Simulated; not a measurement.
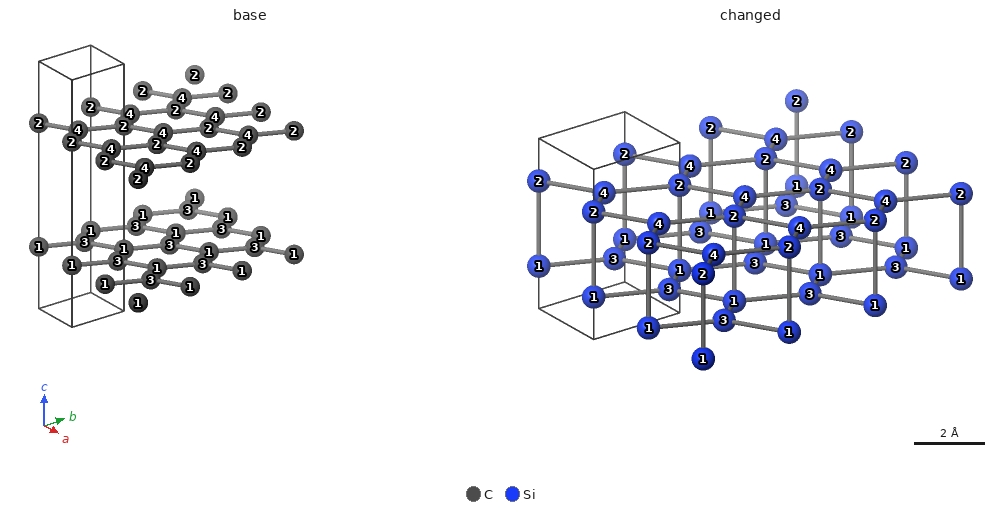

Left: solid C (set up in P6_3/mmc). Right: the same structure after one change, at the same scale. A ball-and-stick model of the cell of the calculation, repeated 3 × 3 × 1 with one cell outlined, seen slightly off an axis.

Theory: DFT PBEsol, scalar-relativistic, plane waves, PAW. (plane-wave cutoff 420 eV; occupations gaussian; smearing width 0.1 eV; no spin polarisation) The k-mesh is chosen for each cell (18×18×6, 12×12×8).

> What distinguishes the right structure from the left one?

Every carbon atom is replaced by silicon, which gives Si. Cell and atoms are relaxed again (to zero pressure within 0.1 GPa, forces under 0.01 eV/Å).

> And its effect?

The volume per atom goes from 9.55 to 17.98 Å³. The volume changes by +88.3 %, with a = b 2.459 → 4.068 Å (+65.4 %), c 7.293 → 5.019 Å (−31.2 %). The space group stays P6_3/mmc (No. 194).

Of two of the runs behind this (PBEsol cell relaxation; inputs of 4 atoms), the shorter needed 5.8 s of wall time and the longer 97 s, on one thread of Arm Neoverse V1 or Intel Xeon 6975P-C (Granite Rapids). The hosts were shared, and the program was a development build.
